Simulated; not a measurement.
The structure in question:

```
CELL_PARAMETERS angstrom
4.92996 0.00000 0.00000
-2.46498 4.26947 0.00000
0.00000 0.00000 25.73843
ATOMIC_POSITIONS crystal
C 0.00000 0.00000 0.30135
C 0.00000 0.50000 0.30135
C 0.50000 0.00000 0.30135
C 0.50000 0.50000 0.30135
C 0.16667 0.33333 0.30135
C 0.16667 0.83333 0.30135
C 0.66667 0.33333 0.30135
C 0.66667 0.83333 0.30135
C 0.99904 0.99952 0.43209
C 0.99904 0.49951 0.43209
C 0.49904 0.99951 0.43209
C 0.49904 0.49951 0.43209
C 0.33237 0.16618 0.43212
C 0.33237 0.66618 0.43212
C 0.83237 0.16618 0.43212
C 0.83237 0.66618 0.43212
C 0.99955 0.99990 0.56313
C 0.99955 0.49965 0.56313
C 0.49951 0.99975 0.56318
C 0.49934 0.49967 0.56315
C 0.16617 0.33308 0.56320
C 0.16631 0.83316 0.56315
C 0.66607 0.33293 0.56318
C 0.66607 0.83314 0.56318
Na 0.85976 0.67998 0.69865
```

Give a crystallographic description of this input.

The material is NaC₂₄. It has 25 atoms to the cell (1 Na, 24 C). C bonds to three C in a trigonal planar arrangement at 1.42 Å. The bonds build C layers parallel to (001); Na atoms get no bond from the drawing's distance rule.

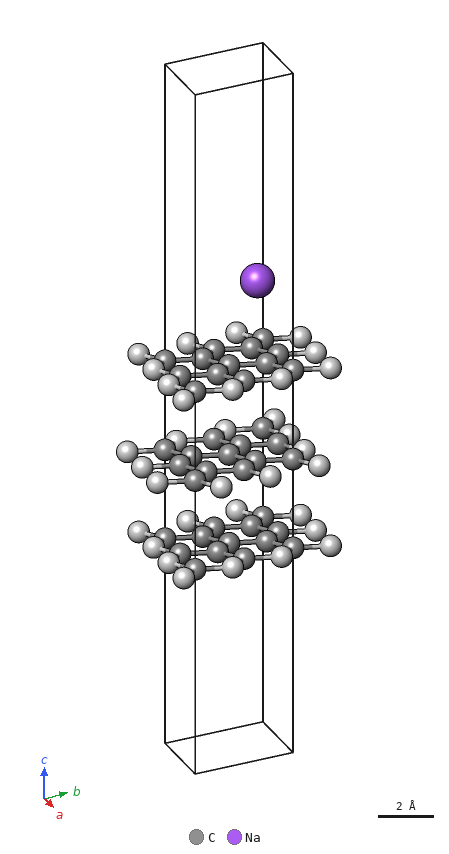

We look at a ball-and-stick model of the crystal slightly off an axis. The lines enclose the simulation cell; boundary atoms appear with their images. Every bond is drawn to its end, so some atoms lie outside the box, in fainter colours. Colours: sodium purple, carbon grey.

The structure comes from a structure as deposited in the Crystallography Open Database, from which, or from its relaxed cell, a slab was cut and an adsorbate added. Earlier steps of the study, as a rule a relaxation of our own, may have changed the cell and positions, so they can lie some per cent off the listed ones. It went into a calculation with the program.

The PBE+D3(BJ) path search behind this (25 atoms in its input) took 5.2 min of wall time on 4 threads of Arm Neoverse V2, with a peak memory of 3.7 GiB. Launch command: `dft run input.yaml --threads 4 --pin off --max-ram 10240MiB --backend cpu --events-out ev --progress --plain --runs-dir out`. The host was shared, and the program was a development build.
